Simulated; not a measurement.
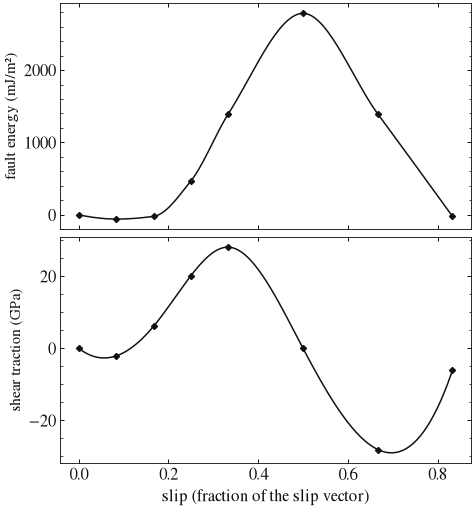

Plotted: fault energy and shear traction against slip for Pt, space group Im-3m (No. 229).

Cell as given: a = 2.718 Å, b = 2.718 Å, c = 8.878 Å, α = 90.00°, β = 90.00°, γ = 109.47°; 4 atoms.

Calculation: rigid slide of a crystal across a plane by tilting cell vector c, one fault a cell, unrelaxed, by plane-wave density functional theory with PAW datasets, free energies less that of the undisturbed cell; scalar-relativistic. Level: r2SCAN, no spin polarisation.

```json
{"setting": "wave cutoff", "value": "500 eV"}
{"setting": "k mesh", "value": "23×23×7"}
{"setting": "occupations", "value": "Gaussian"}
{"setting": "smearing width", "value": "0.15 eV"}
{"setting": "k shift", "value": "(0, 0, 0) (mesh steps)"}
{"setting": "start", "value": "relaxed"}
{"setting": "height of the cut", "value": "0 (fraction of cell vector c)"}
{"setting": "slip vector", "value": "(1, -1) (multiples of cell vectors a and b)"}
```

The points at slip 0.6667 and 0.8333 follow from computed ones by symmetry.

Give the values behind the plot as a table.

```
slip (fraction of the slip vector)  fault energy (mJ/m²)  shear traction (GPa)
                            0.0000                   0.0                  0.00
                            0.0833                 -58.6                 -2.10
                            0.1667                 -21.6                  6.10
                            0.2500                 468.2                 20.17
                            0.3333                1394.1                 28.07
                            0.5000                2782.6                  0.00
                            0.6667                1394.1                -28.07
                            0.8333                 -21.6                 -6.10
```

Run times: 6 of the runs behind this (r2SCAN single point; inputs of 4 atoms) took 29 to 45 s of wall time each (median 42 s), on 2 threads of AMD EPYC 9R45 (Zen 5). Launch command: `dft run input.yaml --threads 2 --pin off --max-ram 5120MiB --backend cpu --events-out ev --progress --plain --runs-dir out`. The hosts were shared, so the times are rough. The program was a development build.
